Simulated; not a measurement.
Consider TiRu.

```
CELL_PARAMETERS angstrom
3.11180 0.00000 0.00000
0.00000 3.11180 0.00000
0.00000 0.00000 3.11180
ATOMIC_POSITIONS crystal
Ti 0.50000 0.50000 0.50000
Ru 0.00000 0.00000 0.00000
```

Space group Pm-3m; a structure taken from a database or generated by program, which may or may not match a known phase; changed on purpose from its base cell (volume × 1.03); computed pressure about −6 GPa in this cell; computed without spin polarisation.

Method: DFT PBE, scalar-relativistic, plane waves, PAW.

What will maps of the valence pseudo-density and electron localisation function show?

Ti–Ru (2.69 Å): ρ at the midpoint is about 0.32 e/Å³; the ELF is about 0.30 at the midpoint: no shared electron pair shows on this line.

Does the calculation make it a metal, or give it a gap?

It is gapless in this calculation (a metal or semimetal).

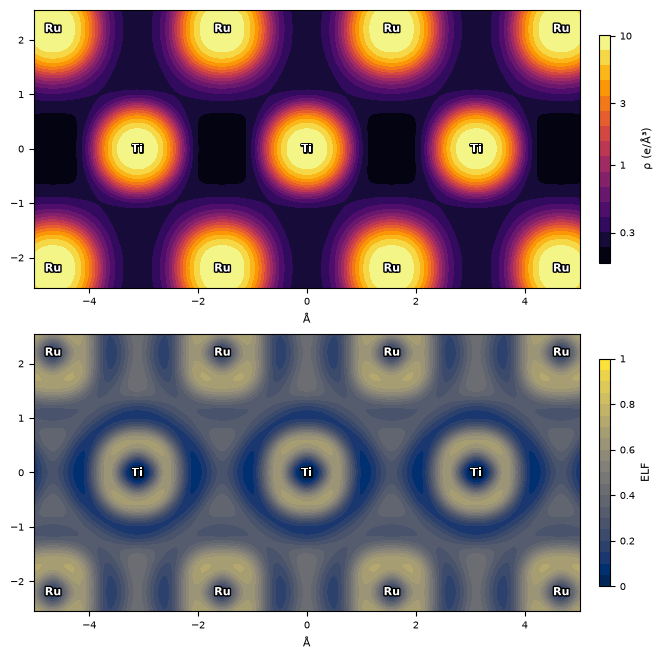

Computed valence pseudo-density and electron localisation function on the (110) plane of the conventional cell, in this order. 

In a PAW calculation such maps are meaningful between the atoms, not at the nuclei.

The PBE single point behind this (2 atoms in its input) took 12 s (wall time) on one thread of AMD EPYC (Zen 3), with a peak memory of 0.42 GiB. Launch command: `dft run input.yaml --threads 1 --pin off --max-ram 2560MiB --backend cpu --events-out ev --progress --plain --runs-dir out`. The host was shared, and the program was a development build.
